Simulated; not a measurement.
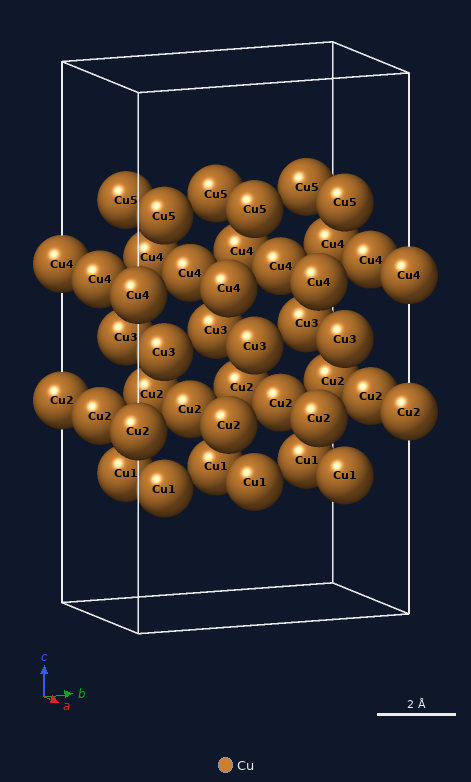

Fig. 1: The structure as given in the input (spheres-only view of the 2 × 3 repeat of the cell, with the vacuum cut short, seen slightly off an axis; atoms are numbered from 1 in the order of the input). An atom can appear more than once, as a periodic image.

Geometry relaxation of Cu (part 1 of 2)

Cu (slab, 5 atoms in the cell), computed with DFT PBEsol, scalar-relativistic, plane waves, PAW, no spin polarisation.

The structure derives from an entry of the Crystallography Open Database. The input holds or restrains some coordinates. It belongs to a series of runs on one base structure; here: clean slab, lower half held. Figures and captions count atoms from 1; the log counts them from 0 in places.

### The input
```yaml
crystal:
  lattice:
    - [2.5196845175, 0.0, 0.0]
    - [0.0, 2.5196845175, 0.0]
    - [0.0, 0.0, 24.1267440352]
  atoms:
    - { symbol: Cu, position: [0.5, 0.5, 0.3523061374] }
    - { symbol: Cu, position: [0.0, 0.0, 0.4261530687] }
    - { symbol: Cu, position: [0.5, 0.5, 0.5] }
    - { symbol: Cu, position: [0.0, 0.0, 0.5738469313] }
    - { symbol: Cu, position: [0.5, 0.5, 0.6476938626] }
basis:
  ecutwfc: 420
kpoints:
  mp_grid: { grid: [11, 11, 1] }
hamiltonian:
  xc: pbesol
scf:
  occupations: { method: gaussian, width: 0.1 }
output:
  forces: true
  eigenvalues: true
  write_density: true
  write_potential: true
  elf: true
  volumetric_format: npy
relax:
  adjacent_minimum: "off"
  f_tol: 0.03
  max_steps: 70
  constraints: [{ sites: [0, 1] }]
efield:
  axis: 3
  dipole_correction: true
  ramp_width: 0.04
```

Machine: 1 thread of AMD EPYC (Zen 3), 32 GiB of memory available, shared host.

Launched with:
```bash
dft run input.yaml --threads 1 --pin off --max-ram 2560MiB --backend cpu --events-out ev --progress --plain --runs-dir out
```

### What the program printed
```
Engine: dft, x86_64-unknown-linux-gnu
Pseudopotentials: kind: paw
Pseudopotential: Cu, paw, valence charge 19, recommended cutoff 420 eV (normal), Cu.paw
Functional definition: PBEsol
  exchange = pbesol_x
  correlation = pbesol_c
Crystal: 5 atoms, lattice volume = 153.176 Å³
Basis set: ecut = 420 eV, 2985 PW (Γ), exchange–correlation on 36×36×324 points (8 copies of the dense FFT grid, shifted against one another)
Bands: 57, of which v1, the nominal top of the filled ones, is band 48 counted from 1 (47 counted from 0)
Symmetry: 8 space group operations
k-points: 21 of 121
Non-local potential: Cu, projectors of the file, l = 0: 3, l = 1: 2, l = 2: 3, l = 3: 1
PAW form: soft (Blöchl's): semilocal exchange-correlation on the pseudo side does not see the compensation charge
PAW frozen core: Cu, regenerated for the run's functional, and the local potential with it (the file was generated under x = pbe(κ = 0.804, μ = 0.2195149727645171), c = pbe(β = 0.06672455060314922))
PAW one-centre angular grid: Cu, 590 points (default); XC on 64 Gauss nodes
Initial density: superposition of atomic densities (neutral atoms: chi_scale 0, normalization atom), corrected by the library's trained network
Initial wavefunctions: pseudopotential atomic-orbital guess
Functional: x = pbesol(κ = 0.804, μ = 0.12345679012345678), c = pbesol(β = 0.046)
SCF iter   1: F=—  HF=-32942.429317 eV  |F-HF|=—  |Δ(HF+E_count)|=         —  Δρ=1.26e-2  dr2=1.50e-1  ethr=1.77e-3  p=0.000 e·Å  D=5.60e-13 V/Å  ΔV_dip=-0.00 eV  dr2_dipole=2.51e-7  V_vac-E_F(+/−)=4.55/4.55 eV  ⟨swp⟩=8.6  Hψ=5152  notcnv=0  defer=8
efield: sawtooth ramp at fractional position 0.9800 (placed from the atoms, in the widest stretch of the axis that holds none; the zero of the levels goes with the place), width 0.0400; the density the first Hamiltonian is built on has a dipole p = 0.000 e·Å; the dipole correction subtracts the counter field D = 5.60e-13 V/Å, which shifts the + side's vacuum level by -0.00 eV against the − side's; the planar-averaged density in the ramp window peaks in size at 5.1e-5 e/Å³
preconditioner: auto → LDOS  [metal: Δε(μ)=0.078 eV  Ē_g=8.351 eV  σ=0.100 eV  W_gap=0.37  n_scr=30 (ndim 8)  ℏωp=22.3 eV  f_vac=0.584  D(μ)=2.85/eV (n_scr^D=14)  β→1.0]
SCF iter   2: F=—  HF=-32942.620025 eV  |F-HF|=—  |Δ(HF+E_count)|=   1.91e-1  Δρ=3.16e-2  dr2=8.11e-1  ethr=1.58e-4  p=0.000 e·Å  D=3.37e-5 V/Å  ΔV_dip=-0.00 eV  dr2_dipole=1.55e-7  V_vac-E_F(+/−)=4.71/4.71 eV  ⟨swp⟩=3.0  Hψ=2968  notcnv=0  defer=70
SCF iter   3: F=—  HF=-32942.404770 eV  |F-HF|=—  |Δ(HF+E_count)|=   2.15e-1  Δρ=3.58e-3  dr2=1.32e-2  ethr=1.58e-4  p=0.000 e·Å  D=2.07e-5 V/Å  ΔV_dip=-0.00 eV  dr2_dipole=1.10e-7  V_vac-E_F(+/−)=4.61/4.61 eV  ⟨swp⟩=2.5  Hψ=2301  notcnv=0  defer=70
SCF iter   4: F=—  HF=-32942.402208 eV  |F-HF|=—  |Δ(HF+E_count)|=   2.56e-3  Δρ=1.10e-3  dr2=1.55e-3  ethr=1.39e-5  p=0.000 e·Å  D=1.86e-6 V/Å  ΔV_dip=-0.00 eV  dr2_dipole=4.69e-9  V_vac-E_F(+/−)=4.63/4.63 eV  ⟨swp⟩=2.1  Hψ=1997  notcnv=0  defer=69
SCF iter   5: F=—  HF=-32942.401998 eV  |F-HF|=—  |Δ(HF+E_count)|=   2.10e-4  Δρ=7.93e-4  dr2=8.25e-4  ethr=1.64e-6  p=0.000 e·Å  D=4.77e-6 V/Å  ΔV_dip=-0.00 eV  dr2_dipole=4.24e-9  V_vac-E_F(+/−)=4.64/4.64 eV  ⟨swp⟩=2.8  Hψ=2297  notcnv=0  defer=69
SCF iter   6: F=—  HF=-32942.401925 eV  |F-HF|=—  |Δ(HF+E_count)|=   7.34e-5  Δρ=3.70e-4  dr2=1.94e-4  ethr=8.69e-7  p=0.000 e·Å  D=3.00e-6 V/Å  ΔV_dip=-0.00 eV  dr2_dipole=1.94e-9  V_vac-E_F(+/−)=4.65/4.65 eV  ⟨swp⟩=1.5  Hψ=1304  notcnv=0  defer=69
SCF iter   7: F=-32942.401912 eV  HF=-32942.401920 eV  |F-HF|=7.74e-6  |Δ(HF+E_count)|=   4.96e-6  Δρ=6.11e-5  dr2=1.04e-5  ethr=2.37e-8  p=0.000 e·Å  D=7.62e-7 V/Å  ΔV_dip=-0.00 eV  dr2_dipole=5.62e-10  V_vac-E_F(+/−)=4.65/4.65 eV  ⟨swp⟩=19.3  Hψ=12635  notcnv=0
SCF 1 converged in 7 iterations: F = -32942.401912 eV  dr2 = 1.04e-5
  greatest PAW one-centre occupation: 1.000 electrons in one spin orbital (limit 2), on the Cu atom at site 0 (counted from 0), in its partial waves of l = 0
relax step   1: F+E_penalty+E_count = -32942.40191223 eV  Δ(F+E_penalty+E_count) = +0.000e0 eV  max|allowed force component| = 2.470e-1 eV/Å  Δτ_max = 0.0000 Å  (7 SCF iters, dr2 threshold 2.25e-5 eV, accepted)
Initial density: handed on by an earlier stage of this run
Initial wavefunctions: those handed on with the density
iter 1 solved again at ethr=1.52e-6 eV; its pass at ethr=3.10e-3 eV (dr2=1.44e-3 eV) is discarded
SCF iter   1: F=—  HF=-32942.406335 eV  |F-HF|=—  |Δ(HF+E_count)|=         —  Δρ=1.27e-3  dr2=1.36e-3  ethr=1.52e-6  p=0.000 e·Å  D=6.31e-7 V/Å  ΔV_dip=-0.00 eV  dr2_dipole=8.76e-5  V_vac-E_F(+/−)=4.65/4.65 eV  ⟨swp⟩=2.5  Hψ=3710  notcnv=0  defer=68
efield: sawtooth ramp at fractional position 0.9800 (handed on by an earlier solve), width 0.0400; the density the first Hamiltonian is built on has a dipole p = 0.000 e·Å; the dipole correction subtracts the counter field D = 6.31e-7 V/Å, which shifts the + side's vacuum level by -0.00 eV against the − side's; the planar-averaged density in the ramp window peaks in size at 3.4e-5 e/Å³
preconditioner: auto → LDOS  [metal: Δε(μ)=0.063 eV  Ē_g=8.498 eV  σ=0.100 eV  W_gap=0.32  n_scr=30 (ndim 8)  ℏωp=22.3 eV  f_vac=0.585  D(μ)=2.94/eV (n_scr^D=14)  β→1.0]
SCF iter   2: F=—  HF=-32942.406259 eV  |F-HF|=—  |Δ(HF+E_count)|=   7.57e-5  Δρ=1.41e-3  dr2=1.99e-3  ethr=1.43e-6  p=-0.000 e·Å  D=-5.04e-4 V/Å  ΔV_dip=0.01 eV  dr2_dipole=1.39e-4  V_vac-E_F(+/−)=4.66/4.65 eV  ⟨swp⟩=2.1  Hψ=2129  notcnv=0  defer=68
SCF iter   3: F=—  HF=-32942.406130 eV  |F-HF|=—  |Δ(HF+E_count)|=   1.29e-4  Δρ=1.19e-3  dr2=1.53e-3  ethr=1.43e-6  p=0.000 e·Å  D=3.03e-4 V/Å  ΔV_dip=-0.01 eV  dr2_dipole=1.37e-4  V_vac-E_F(+/−)=4.64/4.65 eV  ⟨swp⟩=2.0  Hψ=2108  notcnv=0  defer=68
SCF iter   4: F=—  HF=-32942.405914 eV  |F-HF|=—  |Δ(HF+E_count)|=   2.16e-4  Δρ=5.53e-4  dr2=3.64e-4  ethr=1.43e-6  p=0.000 e·Å  D=3.69e-4 V/Å  ΔV_dip=-0.01 eV  dr2_dipole=3.51e-5  V_vac-E_F(+/−)=4.64/4.65 eV  ⟨swp⟩=2.1  Hψ=1556  notcnv=0  defer=68
SCF iter   5: F=—  HF=-32942.405877 eV  |F-HF|=—  |Δ(HF+E_count)|=   3.73e-5  Δρ=2.31e-4  dr2=6.96e-5  ethr=3.83e-7  p=0.000 e·Å  D=2.68e-4 V/Å  ΔV_dip=-0.01 eV  dr2_dipole=1.24e-5  V_vac-E_F(+/−)=4.64/4.65 eV  ⟨swp⟩=2.0  Hψ=1448  notcnv=0  defer=68
SCF iter   6: F=—  HF=-32942.405866 eV  |F-HF|=—  |Δ(HF+E_count)|=   1.09e-5  Δρ=4.71e-5  dr2=8.95e-6  ethr=7.33e-8  p=0.000 e·Å  D=3.08e-4 V/Å  ΔV_dip=-0.01 eV  dr2_dipole=2.75e-6  V_vac-E_F(+/−)=4.64/4.65 eV  ⟨swp⟩=2.1  Hψ=1701  notcnv=0  defer=68
iter 7 did not close the SCF: its close was put off until two iterations running show no level that it waits for move by more than its bar (scf_convergence_deferred on its scf_iter line)
SCF iter   7: F=-32942.405866 eV  HF=-32942.405866 eV  |F-HF|=3.36e-8  |Δ(HF+E_count)|=   4.19e-7  Δρ=1.75e-5  dr2=5.37e-7  ethr=4.01e-9  p=0.000 e·Å  D=3.14e-4 V/Å  ΔV_dip=-0.01 eV  dr2_dipole=7.23e-8  V_vac-E_F(+/−)=4.64/4.65 eV  ⟨swp⟩=18.4  Hψ=10787  notcnv=0
SCF iter   8: F=-32942.405867 eV  HF=-32942.405866 eV  |F-HF|=2.59e-7  |Δ(HF+E_count)|=   2.11e-7  Δρ=7.02e-6  dr2=1.35e-7  ethr=5.65e-10  p=0.000 e·Å  D=3.11e-4 V/Å  ΔV_dip=-0.01 eV  dr2_dipole=2.34e-8  V_vac-E_F(+/−)=4.64/4.65 eV  ⟨swp⟩=11.8  Hψ=9507  notcnv=0
SCF 2 converged in 8 iterations: F = -32942.405867 eV  dr2 = 1.35e-7
relax step   2: F+E_penalty+E_count = -32942.40586651 eV  Δ(F+E_penalty+E_count) = -3.954e-3 eV  max|allowed force component| = 1.659e-1 eV/Å  Δτ_max = 0.0180 Å  (8 SCF iters, dr2 threshold 3.81e-6 eV, accepted)
SCF iter   1: F=—  HF=-32942.410477 eV  |F-HF|=—  |Δ(HF+E_count)|=         —  Δρ=2.46e-3  dr2=5.82e-3  ethr=5.03e-5  p=0.000 e·Å  D=3.11e-4 V/Å  ΔV_dip=-0.01 eV  dr2_dipole=6.22e-4  V_vac-E_F(+/−)=4.64/4.65 eV  ⟨swp⟩=3.5  Hψ=2468  notcnv=0  defer=70
efield: sawtooth ramp at fractional position 0.9800 (handed on by an earlier solve), width 0.0400; the density the first Hamiltonian is built on has a dipole p = 0.000 e·Å; the dipole correction subtracts the counter field D = 3.11e-4 V/Å, which shifts the + side's vacuum level by -0.01 eV against the − side's; the planar-averaged density in the ramp window peaks in size at 2.9e-5 e/Å³
preconditioner: auto → LDOS  [metal: Δε(μ)=0.041 eV  Ē_g=8.504 eV  σ=0.100 eV  W_gap=0.22  n_scr=30 (ndim 8)  ℏωp=22.3 eV  f_vac=0.586  D(μ)=2.97/eV (n_scr^D=14)  β→1.0]
SCF iter   2: F=—  HF=-32942.410043 eV  |F-HF|=—  |Δ(HF+E_count)|=   4.34e-4  Δρ=2.60e-3  dr2=6.98e-3  ethr=6.13e-6  p=-0.000 e·Å  D=-5.35e-4 V/Å  ΔV_dip=0.01 eV  dr2_dipole=4.68e-4  V_vac-E_F(+/−)=4.66/4.65 eV  ⟨swp⟩=2.1  Hψ=2390  notcnv=0  defer=70
SCF iter   3: F=—  HF=-32942.409306 eV  |F-HF|=—  |Δ(HF+E_count)|=   7.37e-4  Δρ=1.81e-3  dr2=4.02e-3  ethr=6.13e-6  p=0.001 e·Å  D=7.73e-4 V/Å  ΔV_dip=-0.02 eV  dr2_dipole=4.57e-4  V_vac-E_F(+/−)=4.63/4.64 eV  ⟨swp⟩=2.0  Hψ=2105  notcnv=0  defer=70
SCF iter   4: F=—  HF=-32942.408823 eV  |F-HF|=—  |Δ(HF+E_count)|=   4.83e-4  Δρ=7.98e-4  dr2=9.76e-4  ethr=4.23e-6  p=0.001 e·Å  D=8.84e-4 V/Å  ΔV_dip=-0.02 eV  dr2_dipole=1.48e-4  V_vac-E_F(+/−)=4.63/4.65 eV  ⟨swp⟩=2.0  Hψ=1443  notcnv=0  defer=70
SCF iter   5: F=—  HF=-32942.408737 eV  |F-HF|=—  |Δ(HF+E_count)|=   8.60e-5  Δρ=3.77e-4  dr2=2.38e-4  ethr=1.03e-6  p=0.001 e·Å  D=8.33e-4 V/Å  ΔV_dip=-0.02 eV  dr2_dipole=5.25e-5  V_vac-E_F(+/−)=4.63/4.65 eV  ⟨swp⟩=2.0  Hψ=1613  notcnv=0  defer=70
SCF iter   6: F=—  HF=-32942.408712 eV  |F-HF|=—  |Δ(HF+E_count)|=   2.55e-5  Δρ=1.12e-4  dr2=4.08e-5  ethr=2.51e-7  p=0.001 e·Å  D=9.07e-4 V/Å  ΔV_dip=-0.02 eV  dr2_dipole=1.09e-5  V_vac-E_F(+/−)=4.63/4.65 eV  ⟨swp⟩=2.1  Hψ=1493  notcnv=0  defer=70
SCF iter   7: F=—  HF=-32942.408714 eV  |F-HF|=—  |Δ(HF+E_count)|=   2.45e-6  Δρ=4.66e-5  dr2=2.61e-6  ethr=4.30e-8  p=0.001 e·Å  D=9.06e-4 V/Å  ΔV_dip=-0.02 eV  dr2_dipole=9.58e-8  V_vac-E_F(+/−)=4.63/4.65 eV  ⟨swp⟩=2.1  Hψ=1715  notcnv=0  defer=70
iter 8 did not close the SCF: its close was put off until two iterations running show no level that it waits for move by more than its bar (scf_convergence_deferred on its scf_iter line)
SCF iter   8: F=-32942.408715 eV  HF=-32942.408714 eV  |F-HF|=2.78e-7  |Δ(HF+E_count)|=   2.81e-7  Δρ=1.33e-5  dr2=6.51e-7  ethr=1.81e-9  p=0.001 e·Å  D=9.03e-4 V/Å  ΔV_dip=-0.02 eV  dr2_dipole=1.15e-7  V_vac-E_F(+/−)=4.63/4.65 eV  ⟨swp⟩=19.5  Hψ=11874  notcnv=0
iter 9 did not close the SCF: its close was put off until two iterations running show no level that it waits for move by more than its bar (scf_convergence_deferred on its scf_iter line)
SCF iter   9: F=-32942.408715 eV  HF=-32942.408715 eV  |F-HF|=7.01e-9  |Δ(HF+E_count)|=   6.15e-7  Δρ=1.39e-5  dr2=3.69e-7  ethr=6.86e-10  p=0.001 e·Å  D=8.99e-4 V/Å  ΔV_dip=-0.02 eV  dr2_dipole=5.08e-8  V_vac-E_F(+/−)=4.63/4.65 eV  ⟨swp⟩=12.1  Hψ=9891  notcnv=0
SCF iter  10: F=-32942.408715 eV  HF=-32942.408715 eV  |F-HF|=7.13e-8  |Δ(HF+E_count)|=   2.13e-7  Δρ=5.91e-6  dr2=9.07e-8  ethr=3.89e-10  p=0.001 e·Å  D=8.97e-4 V/Å  ΔV_dip=-0.02 eV  dr2_dipole=9.06e-9  V_vac-E_F(+/−)=4.63/4.65 eV  ⟨swp⟩=11.7  Hψ=9025  notcnv=0
SCF 3 converged in 10 iterations: F = -32942.408715 eV  dr2 = 9.07e-8
relax step   3: F+E_penalty+E_count = -32942.40871529 eV  Δ(F+E_penalty+E_count) = -2.849e-3 eV  max|allowed force component| = 9.449e-3 eV/Å  Δτ_max = 0.0338 Å  (10 SCF iters, dr2 threshold 1.72e-6 eV, accepted)
iter 1 solved again at ethr=9.55e-11 eV; its pass at ethr=3.10e-3 eV (dr2=9.07e-8 eV) is discarded
SCF iter   1: F=—  HF=-32942.408731 eV  |F-HF|=—  |Δ(HF+E_count)|=         —  Δρ=5.96e-6  dr2=9.07e-8  ethr=9.55e-11  p=0.001 e·Å  D=8.97e-4 V/Å  ΔV_dip=-0.02 eV  dr2_dipole=8.76e-9  V_vac-E_F(+/−)=4.63/4.65 eV  ⟨swp⟩=1.0  Hψ=2940  notcnv=0
efield: sawtooth ramp at fractional position 0.9800 (handed on by an earlier solve), width 0.0400; the density the first Hamiltonian is built on has a dipole p = 0.001 e·Å; the dipole correction subtracts the counter field D = 8.97e-4 V/Å, which shifts the + side's vacuum level by -0.02 eV against the − side's; the planar-averaged density in the ramp window peaks in size at 2.9e-5 e/Å³
preconditioner: auto → LDOS  [metal: Δε(μ)=0.041 eV  Ē_g=8.503 eV  σ=0.100 eV  W_gap=0.22  n_scr=30 (ndim 8)  ℏωp=22.3 eV  f_vac=0.586  D(μ)=2.98/eV (n_scr^D=14)  β→1.0]
SCF iter   2: F=-32942.408715 eV  HF=-32942.408715 eV  |F-HF|=5.71e-8  |Δ(HF+E_count)|=   1.58e-5  Δρ=8.45e-6  dr2=6.77e-8  ethr=9.55e-11  p=0.001 e·Å  D=8.94e-4 V/Å  ΔV_dip=-0.02 eV  dr2_dipole=1.90e-10  V_vac-E_F(+/−)=4.63/4.65 eV  ⟨swp⟩=13.3  Hψ=9188  notcnv=0
SCF 4 converged in 2 iterations: F = -32942.408715 eV  dr2 = 6.77e-8
relax step   4: F+E_penalty+E_count = -32942.40871532 eV  Δ(F+E_penalty+E_count) = -2.245e-8 eV  max|allowed force component| = 9.489e-3 eV/Å  Δτ_max = 0.0000 Å  (2 SCF iters, accepted)
```

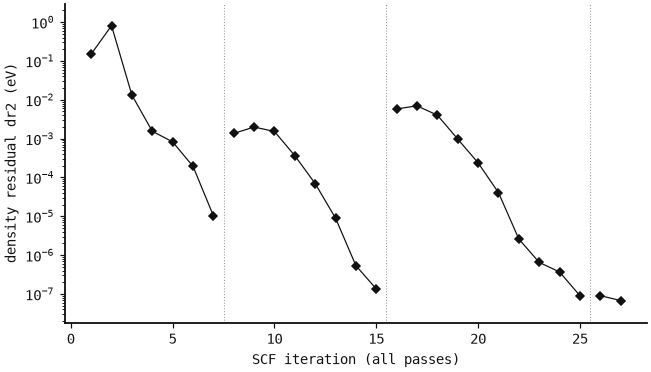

Fig. 2: Convergence of the self-consistent field: density residual dr2 against the SCF iteration. The dotted lines part the SCF passes of the relaxation: geometry steps, rejected trials and re-solves on a re-selected basis. The passes take 7, 8, 10 and 2 iterations.

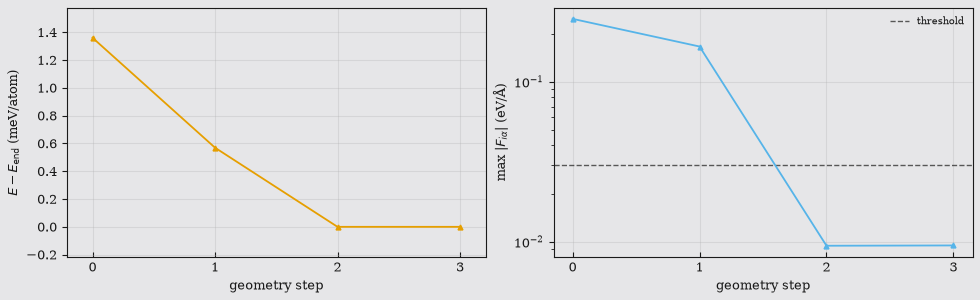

Fig. 3: Progress of the restrained relaxation, step by step (the first geometry is step 0 here and step 1 in the log).
